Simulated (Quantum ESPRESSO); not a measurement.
**A series of single points on Fe**

System: Fe (Fmmm, 1 atom in the cell).
Method: Kohn-Sham DFT of a periodic cell, LDA, GBRV 1.5 LDA, spin-polarised (Quantum ESPRESSO 7.5).

The 7 runs differ only in the geometry, by an even scaling of the cell at fixed fractional positions. The structure derives from a Materials Project entry.

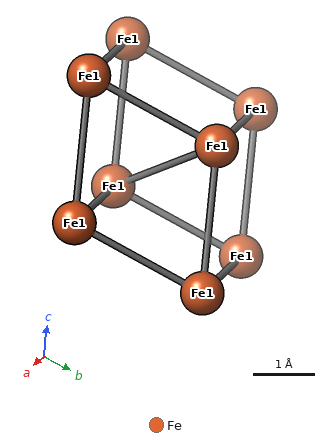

Figure 1. The structure of run 4 (ball-and-stick view of the reduced cell, seen slightly off an axis; atoms are numbered from 1 in the order of the input). An atom can appear more than once, as a periodic image.

**Input of run 4**
```
&CONTROL
  calculation = 'scf'
  prefix = 'pwscf'
  outdir = './tmp'
  pseudo_dir = './pseudo'
  tstress = .true.
  disk_io = 'nowf'
/
&SYSTEM
  ibrav = 0
  nat = 1
  ntyp = 1
  ecutwfc = 56
  ecutrho = 448
  nbnd = 17
  occupations = 'smearing'
  smearing = 'fd'
  degauss = 0.00367493
  nspin = 2
  starting_magnetization(1) = 0.1875
/
&ELECTRONS
  conv_thr = 2d-10
  electron_maxstep = 120
  mixing_beta = 0.3
/
ATOMIC_SPECIES
Fe    55.8450 fe_lda_v1.5.uspp.F.UPF
CELL_PARAMETERS angstrom
   0.0000000000    1.9417396906    1.9651051623
   1.4984397099    0.0000000000    1.9651051623
   1.4984397099    1.9417396906    0.0000000000
ATOMIC_POSITIONS crystal
Fe     0.0000000000    0.0000000000    0.0000000000
K_POINTS automatic
13 13 13 0 0 0
```

Command:
```bash
OMP_NUM_THREADS=1 mpirun -n 2 pw.x -nk 2 -in pw.in > pw.out
```

Run 5 differs from it as follows:
```diff
-   0.0000000000    1.9417396906    1.9651051623
-   1.4984397099    0.0000000000    1.9651051623
-   1.4984397099    1.9417396906    0.0000000000
+   0.0000000000    1.9545992686    1.9781194830
+   1.5083634409    0.0000000000    1.9781194830
+   1.5083634409    1.9545992686    0.0000000000
```

**Results, with one run withheld**

| run | volume per atom (Å³) | free energy per atom, from the lowest run given (meV) | pressure (GPa) |
| --- | --- | --- | --- |
| 1 | 10.749 | 0.00 | −6.57 |
| 2 | 10.978 | 12.41 | −10.80 |
| 3 | 11.207 | 30.35 | −14.38 |
| 4 | 11.435 | 52.99 | −17.45 |
| 5 | 11.664 | ? | ? |
| 6 | 11.893 | 109.89 | −22.36 |
| 7 | 12.121 | 143.25 | −24.45 |

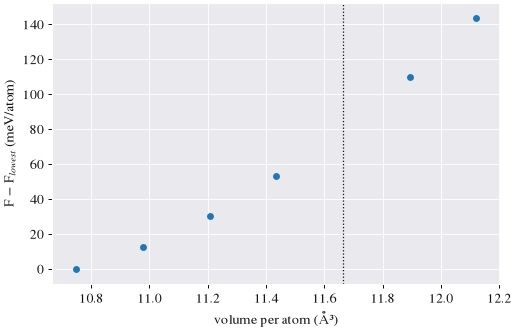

Figure 2. Free energy per atom of the runs given; the dotted line marks run 5.

Fit the runs given and predict run 5.

A cubic polynomial in V^(−2/3) (the Birch–Murnaghan form), fitted to the 6 runs given, misses them by at most 0.08 meV per atom. With x = V^(−2/3) − 0.19765 Å⁻², it reads F = 47.109 − 8970 x + 3.59e+05 x² + 1.1845e+06 x³ (meV per atom). At run 5 it gives 79.65 meV per atom, and the run itself gives 79.69. The slope of the fit gives a pressure −dF/dV of −20.02 GPa there, and the run prints −20.05 GPa. The fit has no minimum inside this range.

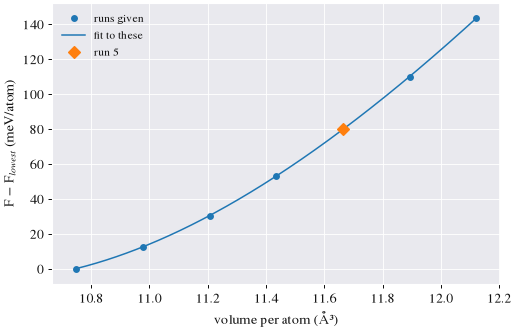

Figure 3. The fit and the withheld run.

**Some lines of the output (run 5)**
```
[...]
     total energy              =    -250.28853401 Ry
     total energy              =    -250.30055965 Ry
     total energy              =    -250.30014230 Ry
     total energy              =    -250.30127884 Ry
     total energy              =    -250.30152237 Ry
     total energy              =    -250.30152563 Ry
     total energy              =    -250.30152881 Ry
     total energy              =    -250.30152848 Ry
     total energy              =    -250.30152884 Ry
     the Fermi energy is    17.2640 ev
!    total energy              =    -250.30152884 Ry
     The total energy is F=E-TS. E is the sum of the following terms:
     Computing stress (Cartesian axis) and pressure
          total   stress  (Ry/bohr**3)                   (kbar)     P=     -200.50
```

Run times: 7 timed runs behind this (LDA single point) took 1.7 to 1.8 min of wall time each (median 1.7 min), on 2 MPI ranks of Intel Xeon at 2.5 GHz (Skylake/Cascade Lake). The hosts were shared with other jobs.
